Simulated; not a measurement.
# TaC: what the functional changes, part 2 of 2

How much do pressure and electronic structure of TaC hang on the functional? The cell is held and solved under LDA, PBEsol, r²SCAN. Some runs scale the volume too.

Several functionals; a database cell (COD).

## 10. r²SCAN, LAPW

input.yaml

```yaml
crystal:
  lattice:
    - [0.0, 2.227, 2.227]
    - [2.227, 0.0, 2.227]
    - [2.227, 2.227, 0.0]
  atoms:
    - { symbol: Ta, position: [0.0, 0.0, 0.0] }
    - { symbol: C, position: [0.5, 0.5, 0.5] }
kpoints:
  mp_grid: { grid: [13, 13, 13] }
  band_path:
    path:
      - [0.0, 0.0, 0.0]
      - [0.5, 0.0, 0.5]
      - [0.625, 0.25, 0.625]
      - [0.375, 0.375, 0.75]
      - [0.0, 0.0, 0.0]
      - [0.5, 0.5, 0.5]
      - [0.5, 0.25, 0.75]
      - [0.5, 0.0, 0.5]
    npoints: 5
scf:
  occupations: { method: fermi_dirac, width: 0.08 }
hamiltonian:
  xc: r2scan
  pseudopotentials: { kind: all_electron, lapw: { basis_error: 0.00025 } }
output:
  forces: true
  stress: true
  eigenvalues: true
```

Launch:

```bash
dft run input.yaml --threads 1 --pin off --max-ram 2048MiB --backend cpu --events-out ev --progress --plain --runs-dir out
```

The log of the run, cut to the lines that bear on the results:

```text
LAPW: plane waves up to 10.043 Å⁻¹, error target 2.5e-4 eV per atom; small_component_spin mean_spin; C in spheres of 0.919 Å, 6 of its electrons in bands, Dirac shells []; Ta in spheres of 1.308 Å, 43 of its electrons in bands, Dirac shells []
[...]
Pseudopotentials: kind: all_electron
Pseudopotential: Ta, LAPW, valence charge 43, Koelling and Harmon's equation, gaussian nucleus
Pseudopotential: C, LAPW, valence charge 6, Koelling and Harmon's equation, gaussian nucleus
Functional definition: r2SCAN
[...]
Crystal: 2 atoms, lattice volume = 22.090 Å³
Basis set: ecut = 384.2904072537253 eV, 339 PW (Γ), exchange–correlation at level 3
Bands: 30, of which v1, the nominal top of the filled ones, is band 25 counted from 1 (24 counted from 0)
Symmetry: 48 space group operations
Space group: Fm-3m (ITA 225), of the structure as read, at distance tolerance 2.8e-5 Å
k-points: 84 of 2197
[...]
the basis was enlarged: its passes take 9.8 MiB over the memory plan, 1 of 1 planned eigensolver slots
[...]
SCF iter  10: F=-425654.603322 eV  HF=-425654.603322 eV  |F-HF|=2.21e-8  |Δ(HF+E_count)|=   7.43e-8  Δρ=1.06e-5  dr2=2.18e-8  dr2_τ=5.53e-8  ethr=2.30e-10  ⟨swp⟩=3.0  Hψ=7727  notcnv=0
[...]
NSCF: frozen V_eff on 36 k-points
SCF converged after 10 iterations
Free energy (F): -425654.603322 eV
[...]
E sigma→0 (E₀):  -425654.598712 eV
Entropy (-TS):   -0.009219 eV (-4.610 meV/atom)
Fermi energy:    25.228096 eV
[...]
--- Forces (eV/Å), atoms counted from 1 ---
  atom   1  Ta     0.00000000    -0.00000000     0.00000000
  atom   2  C      0.00000000     0.00000000     0.00000000
[...]
--- Stress (GPa, compression-positive) ---
        1.769839       0.000000      -0.000000
        0.000000       1.769839       0.000000
       -0.000000       0.000000       1.769839
  P = ⅓ Tr σ = 1.7698 GPa (17.698 kbar)
--- Band table (eV; the first three rows and the last of 84) ---
[...]
```

It took 42 s on 1 thread of Arm Neoverse V2, shared host; peak memory 0.58 GiB.

Read from it: pressure 1.77 GPa; no gap.

## 11. r²SCAN, PAW

input.yaml, as its differences from that of step 10:

```diff
@@ -25,3 +25,3 @@
   xc: r2scan
-  pseudopotentials: { kind: all_electron, lapw: { basis_error: 0.00025 } }
+  pseudopotentials: { kind: paw }
 output:
@@ -30 +30,2 @@
   eigenvalues: true
+  efg: { contact_densities: true }
```

Launch:

```bash
dft run input.yaml --threads 1 --pin off --max-ram 2048MiB --backend cpu --events-out ev --progress --plain --runs-dir out
```

The log of the run, cut to the lines that bear on the results:

```text
Ta: output.efg is read without spin–orbit coupling, which moves field gradients at and beside such atoms by some per cent and up to a factor of two; PAW files take it under magnetization.noncollinear and magnetization.spin_orbit
[...]
[... 1 set-up line as earlier in the session ...]
Pseudopotential: Ta, paw, valence charge 13, recommended cutoff 500 eV (meta_gga)
Pseudopotential: C, paw, valence charge 4, recommended cutoff 500 eV (meta_gga)
[... 1 set-up line as earlier in the session ...]
[...]
Crystal: 2 atoms, lattice volume = 22.090 Å³
Basis set: ecut = 500 eV, 537 PW (Γ), exchange–correlation on 96×96×96 points (64 copies of the dense FFT grid, shifted against one another)
Bands: 13, of which v1, the nominal top of the filled ones, is band 9 counted from 1 (8 counted from 0)
[... 2 set-up lines as earlier in the session ...]
k-points: 84 of 2197
[...]
  atom   1  Ta    -0.00000000    -0.00000000    -0.00000000
  atom   2  C      0.00000000    -0.00000000     0.00000000
[...]
--- Stress (GPa, compression-positive) ---
        1.845126       0.000000      -0.000000
       -0.000000       1.845126       0.000000
       -0.000000      -0.000000       1.845126
  P = ⅓ Tr σ = 1.8451 GPa (18.451 kbar)
--- PAW observables at the nuclei: V_zz in 10²¹ V/m², potentials from the cell's mean, atoms counted from 1 ---
  atom   1  Ta V_zz =    -0.000000   η = 0.0000   by run symmetry: forbidden
            electrostatic potential = -14500.418319 V   contact ρ = 8150668.863795 e/Å³
  atom   2  C  V_zz =    -0.000000   η = 0.0000   by run symmetry: forbidden
            electrostatic potential = -430.732254 V   contact ρ = 866.195583 e/Å³
--- Band table (eV; the first three rows and the last of 84) ---
  k-point 0: bands = ["-50.6701", "-16.2685", "-16.2685", "-16.2685", "4.3840", "18.7470", "18.7470", "18.7470", "19.4731", "19.4731", "19.4731", "20.7383", "20.7383", "27.1210", "30.5921", "44.5134", "44.5134"]
[...]
```

It took 8.4 s on 1 thread of Arm Neoverse V2, shared host; peak memory 0.4 GiB.

Read from it: pressure 1.85 GPa; no gap.

## 12. r²SCAN, LAPW, volume × 1.04

input.yaml

```yaml
crystal:
  lattice:
    - [0.0, 2.2563059923, 2.2563059923]
    - [2.2563059923, 0.0, 2.2563059923]
    - [2.2563059923, 2.2563059923, 0.0]
  atoms:
    - { symbol: Ta, position: [0.0, 0.0, 0.0] }
    - { symbol: C, position: [0.5, 0.5, 0.5] }
kpoints:
  mp_grid: { grid: [13, 13, 13] }
scf:
  occupations: { method: fermi_dirac, width: 0.08 }
hamiltonian:
  xc: r2scan
  pseudopotentials: { kind: all_electron, lapw: { basis_error: 0.00025 } }
output:
  forces: true
  stress: true
  eigenvalues: true
```

Launch:

```bash
dft run input.yaml --threads 1 --pin off --max-ram 2048MiB --backend cpu --events-out ev --progress --plain --runs-dir out
```

The log of the run, cut to the lines that bear on the results:

```text
LAPW: plane waves up to 9.899 Å⁻¹, error target 2.5e-4 eV per atom; small_component_spin mean_spin; C in spheres of 0.934 Å, 6 of its electrons in bands, Dirac shells []; Ta in spheres of 1.323 Å, 43 of its electrons in bands, Dirac shells []
[...]
[... 4 set-up lines as earlier in the session ...]
[...]
Crystal: 2 atoms, lattice volume = 22.973 Å³
Basis set: ecut = 373.36638188289794 eV, 339 PW (Γ), exchange–correlation at level 3
Bands: 30, of which v1, the nominal top of the filled ones, is band 25 counted from 1 (24 counted from 0)
[... 2 set-up lines as earlier in the session ...]
k-points: 84 of 2197
[...]
the basis was enlarged: its passes take 9.9 MiB over the memory plan, 1 of 1 planned eigensolver slots
[...]
SCF iter  10: F=-425654.577678 eV  HF=-425654.577678 eV  |F-HF|=2.14e-8  |Δ(HF+E_count)|=   9.36e-8  Δρ=1.07e-5  dr2=2.35e-8  dr2_τ=4.11e-8  ethr=2.53e-10  ⟨swp⟩=3.0  Hψ=7804  notcnv=0
[...]
SCF converged after 10 iterations
Free energy (F): -425654.577678 eV
[...]
E sigma→0 (E₀):  -425654.572783 eV
Entropy (-TS):   -0.009790 eV (-4.895 meV/atom)
Fermi energy:    24.199565 eV
[...]
--- Forces (eV/Å), atoms counted from 1 ---
  atom   1  Ta     0.00000000    -0.00000000     0.00000000
  atom   2  C      0.00000000    -0.00000000     0.00000000
[...]
--- Stress (GPa, compression-positive) ---
      -10.645329      -0.000000       0.000000
       -0.000000     -10.645329      -0.000000
        0.000000      -0.000000     -10.645329
  P = ⅓ Tr σ = -10.6453 GPa (-106.453 kbar)
--- Band table (eV; the first three rows and the last of 84) ---
[...]
```

Wall time 37 s (1 thread of Arm Neoverse V2, shared host); peak memory 0.58 GiB.

In short: pressure -10.65 GPa; no gap.

## 13. r²SCAN, PAW, volume × 1.04

input.yaml, as its differences from that of step 12:

```diff
@@ -14,3 +14,3 @@
   xc: r2scan
-  pseudopotentials: { kind: all_electron, lapw: { basis_error: 0.00025 } }
+  pseudopotentials: { kind: paw }
 output:
@@ -19 +19,2 @@
   eigenvalues: true
+  efg: { contact_densities: true }
```

Launch:

```bash
dft run input.yaml --threads 1 --pin off --max-ram 2048MiB --backend cpu --events-out ev --progress --plain --runs-dir out
```

The log of the run, cut to the lines that bear on the results:

```text
Ta: output.efg is read without spin–orbit coupling, which moves field gradients at and beside such atoms by some per cent and up to a factor of two; PAW files take it under magnetization.noncollinear and magnetization.spin_orbit
[...]
[... 4 set-up lines as earlier in the session ...]
[...]
Crystal: 2 atoms, lattice volume = 22.973 Å³
Basis set: ecut = 500 eV, 561 PW (Γ), exchange–correlation on 96×96×96 points (64 copies of the dense FFT grid, shifted against one another)
Bands: 13, of which v1, the nominal top of the filled ones, is band 9 counted from 1 (8 counted from 0)
[... 2 set-up lines as earlier in the session ...]
k-points: 84 of 2197
[...]
  atom   1  Ta    -0.00000000     0.00000000    -0.00000000
  atom   2  C      0.00000000     0.00000000     0.00000000
[...]
--- Stress (GPa, compression-positive) ---
      -10.695058      -0.000000       0.000000
       -0.000000     -10.695058      -0.000000
        0.000000      -0.000000     -10.695058
  P = ⅓ Tr σ = -10.6951 GPa (-106.951 kbar)
--- PAW observables at the nuclei: V_zz in 10²¹ V/m², potentials from the cell's mean, atoms counted from 1 ---
  atom   1  Ta V_zz =    -0.000000   η = 0.0000   by run symmetry: forbidden
            electrostatic potential = -14499.127946 V   contact ρ = 8150661.093500 e/Å³
  atom   2  C  V_zz =    -0.000000   η = 0.0000   by run symmetry: forbidden
            electrostatic potential = -429.561432 V   contact ρ = 866.162186 e/Å³
--- Band table (eV; the first three rows and the last of 84) ---
  k-point 0: bands = ["-51.6187", "-17.2213", "-17.2213", "-17.2213", "3.8283", "17.9819", "17.9819", "17.9819", "18.6643", "18.6643", "18.6643", "19.8571", "19.8571", "25.8214", "29.7363", "42.9004", "42.9004"]
[...]
```

It took 6.8 s on 1 thread of Arm Neoverse V2, shared host; peak memory 0.4 GiB.

In short: pressure -10.70 GPa; no gap.

## 14. Functionals side by side

```
                        run  pressure (GPa)  SCF cycles, by the record's count
                  LDA, LAPW           -9.38                                 10
                   LDA, PAW           -9.22                                  6
   LDA, LAPW, volume × 1.04          -20.77                                 10
    LDA, PAW, volume × 1.04          -20.73                                  6
               PBEsol, LAPW           -3.38                                 10
                PBEsol, PAW           -3.24                                  6
PBEsol, LAPW, volume × 1.04          -15.19                                 10
 PBEsol, PAW, volume × 1.04          -15.18                                  6
               r²SCAN, LAPW            1.77                                 10
                r²SCAN, PAW            1.85                                  7
r²SCAN, LAPW, volume × 1.04          -10.65                                 10
 r²SCAN, PAW, volume × 1.04          -10.70                                  8
```

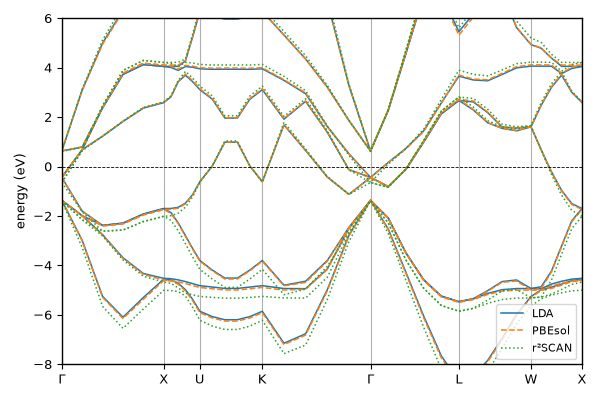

The leg U–K joins two equivalent points. Bands of 3 runs (LDA; PBEsol; r²SCAN) drawn together, counted from each run's Fermi level.

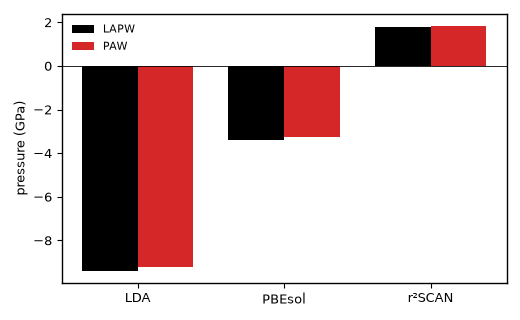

Pressure at the given cell by functional.

## 15. Summary of results

This closing draws on all 2 parts.

| quantity | value |
| --- | --- |
| pressure, LDA (LAPW) | -9.38 GPa |
| pressure, PBEsol (LAPW) | -3.38 GPa |
| pressure, r²SCAN (LAPW) | 1.77 GPa |
| pressure, LDA, LAPW, volume × 1.04 | -20.77 GPa |
| pressure, PBEsol, LAPW, volume × 1.04 | -15.19 GPa |
| pressure, r²SCAN, LAPW, volume × 1.04 | -10.65 GPa |

At the same cell the pressure rises in the order LDA (-9.4 GPa) < PBEsol (-3.4 GPa) < r²SCAN (1.8 GPa) (LAPW): the lower it is, the smaller the cell that the functional wants. A straight line through the two PBEsol volumes puts zero pressure near 10.92 Å³/atom. A straight line through the two r²SCAN volumes puts zero pressure near 11.11 Å³/atom. Over the pairs set side by side here (LDA, LDA, PBEsol, PBEsol, r²SCAN, r²SCAN), PAW stays within 0.17 GPa of LAPW. Spin-orbit coupling is left out, though the cell holds Ta; in elements this heavy it can shift bands and gaps by tenths of an eV.
